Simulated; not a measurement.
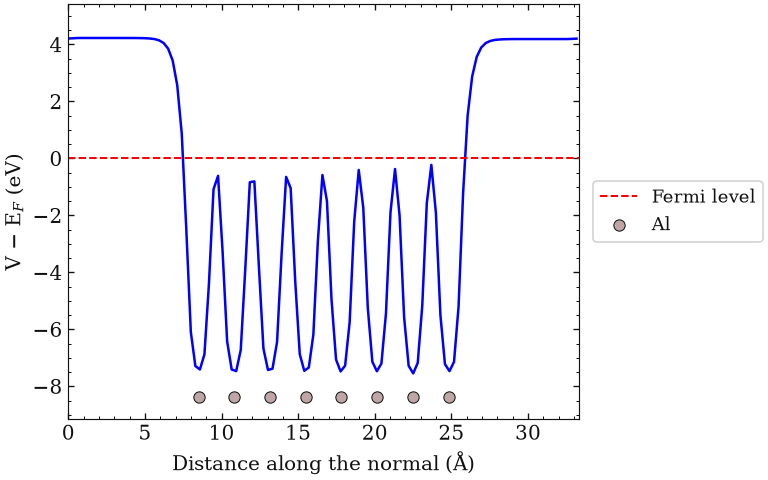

Plane-averaged electrostatic potential energy of an electron across the slab; circles at the bottom mark the heights of the atoms (positions after relaxation).

This input was run:

```
crystal:
  lattice:
    - [2.8362844922, 0.0, 0.0]
    - [-1.4181422461, 2.4562944226, 0.0]
    - [0.0, 0.0, 33.3137615421]
  atoms:
    - { symbol: Al, position: [0.3333333333, 0.6666666667, 0.2551498122] }
    - { symbol: Al, position: [0.0, 0.0, 0.3251070087] }
    - { symbol: Al, position: [0.6666666667, 0.3333333333, 0.3950642052] }
    - { symbol: Al, position: [0.0, 0.0, 0.4650214017] }
    - { symbol: Al, position: [0.3333333333, 0.6666666667, 0.5349785983] }
    - { symbol: Al, position: [0.0, 0.0, 0.6049357948] }
    - { symbol: Al, position: [0.6666666667, 0.3333333333, 0.6748929913] }
    - { symbol: Al, position: [0.0, 0.0, 0.7448501878] }
basis:
  ecutwfc: 420
kpoints:
  mp_grid: { grid: [12, 12, 1] }
hamiltonian:
  xc: pbesol
scf:
  occupations: { method: gaussian, width: 0.1 }
output:
  forces: true
  eigenvalues: true
  write_density: true
  write_potential: true
  elf: true
  volumetric_format: npy
relax:
  adjacent_minimum: "off"
  f_tol: 0.03
  max_steps: 70
  constraints: [{ sites: [0, 1, 2, 3] }]
efield:
  axis: 3
  dipole_correction: true
  ramp_width: 0.04
```

Run as:
```bash
dft run input.yaml --threads 2 --pin off --max-ram 5120MiB --backend cpu --events-out ev --progress --plain --runs-dir out
```

> What is the work function?

The work function is 4.19 eV on the top face and 4.23 eV on the bottom face. The two vacuum levels nearly agree, so the slab has next to no dipole along its normal.

> How thick are slab and vacuum?

The outermost atoms are 16.4 Å apart, which leaves 16.9 Å of vacuum in a cell 33.3 Å high.
